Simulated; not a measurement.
System: Al₅Ga₄N₈ (cell with a defect).

Input file:

```
crystal:
  lattice:
    - [3.1682734759, 3.1682734759, -4.4631407588]
    - [-3.1682734759, 3.1682734759, 4.4631407588]
    - [3.1682734759, -3.1682734759, 4.4631407588]
  atoms:
    - { symbol: Al, position: [0.5, 0.5, 0.5] }
    - { symbol: Al, position: [0.5, 0.0, 0.0] }
    - { symbol: Al, position: [0.0, 0.0, 0.5] }
    - { symbol: Al, position: [0.0, 0.5, 0.0] }
    - { symbol: Ga, position: [0.5, 0.5, 0.0] }
    - { symbol: Ga, position: [0.5, 0.0, 0.5] }
    - { symbol: Ga, position: [0.0, 0.0, 0.0] }
    - { symbol: Ga, position: [0.0, 0.5, 0.5] }
    - { symbol: "N", position: [0.25, 0.3691374581, 0.6191374581] }
    - { symbol: "N", position: [0.25, 0.8691374581, 0.1191374581] }
    - { symbol: "N", position: [0.75, 0.8691374581, 0.6191374581] }
    - { symbol: "N", position: [0.75, 0.3691374581, 0.1191374581] }
    - { symbol: "N", position: [0.25, 0.3808625419, 0.1308625419] }
    - { symbol: "N", position: [0.25, 0.8808625419, 0.6308625419] }
    - { symbol: "N", position: [0.75, 0.8808625419, 0.1308625419] }
    - { symbol: "N", position: [0.75, 0.3808625419, 0.6308625419] }
    - { symbol: Al, position: [0.5008784451, 0.2634707136, 0.2481897953], spin: 1.0 }
basis:
  ecutwfc: 420
  xc_grid: 2
kpoints:
  mp_grid: { grid: [3, 3, 3], shift: [0.0, 0.0, 0.0] }
hamiltonian:
  xc: pbe
scf:
  occupations: { method: gaussian, width: 0.02 }
output:
  forces: true
  stress: false
  eigenvalues: true
  populations: true
  write_density: true
  write_potential: true
  elf: true
  volumetric_format: npy
magnetization:
  spin_polarized: true
relax:
  adjacent_minimum: "off"
  f_tol: 0.02
  max_steps: 60
```

Run with:

```sh
dft run input.yaml --threads 4 --pin off --max-ram 10240MiB --backend cpu --events-out ev --progress --plain --runs-dir out
```

The fields are those of the run's last geometry, not of the input's.

Spin-polarised.

Theory: DFT PBE, scalar-relativistic, plane waves, PAW.

What can the converged valence pseudo-density and electron localisation function tell about the bonding?

Answer. Al–N (1.84 Å): ρ at the midpoint is about 0.73 e/Å³; the ELF peaks at about 0.90 between the atoms.
Ga–N (1.90 Å): the density is about 0.8 e/Å³ at the midpoint; the ELF peaks at about 0.85 in the valence shell of N, 0.6 Å from its nucleus, and is about 0.45 at the midpoint.
Al–N (1.88 Å): ρ at the midpoint is about 0.67 e/Å³; the ELF peaks at about 0.80 in the valence shell of N, 0.7 Å from its nucleus, and is about 0.75 at the midpoint.
Ga–N (2.06 Å): ρ at the midpoint is about 0.59 e/Å³; the ELF peaks at about 0.85 in the valence shell of N, 0.7 Å from its nucleus, and is about 0.40 at the midpoint.

Does the calculation give a band gap?

Answer. It has no gap at the Fermi level in this calculation.

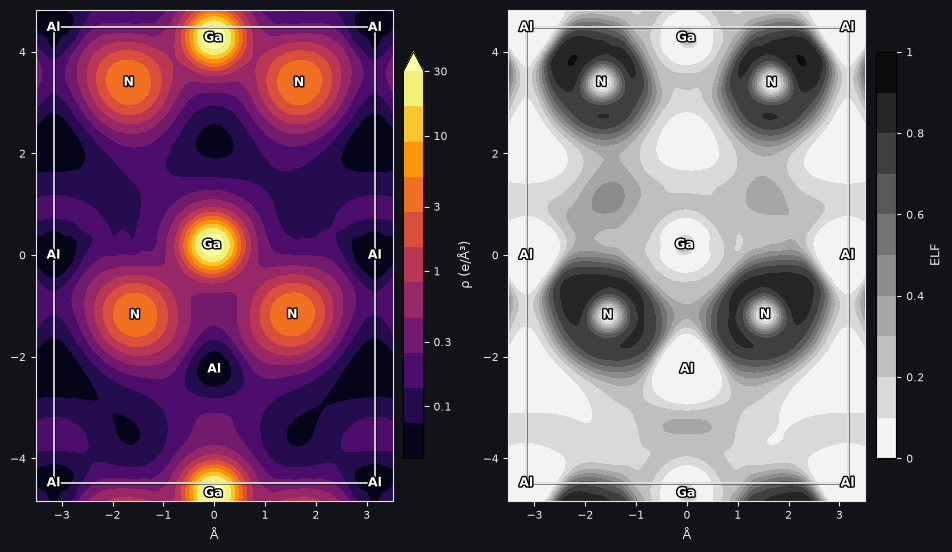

Computed valence pseudo-density and electron localisation function on the (011) plane of the calculation cell, in this order. 

Core electrons are frozen (PAW), and the valence fields are smoothed inside the atomic spheres.

The PBE relaxation behind this (17 atoms in its input) took 44 s of wall time on 4 threads of AMD EPYC 9R45 (Zen 5), with a peak memory of 0.81 GiB. The host was shared with other jobs. The program was a development build.
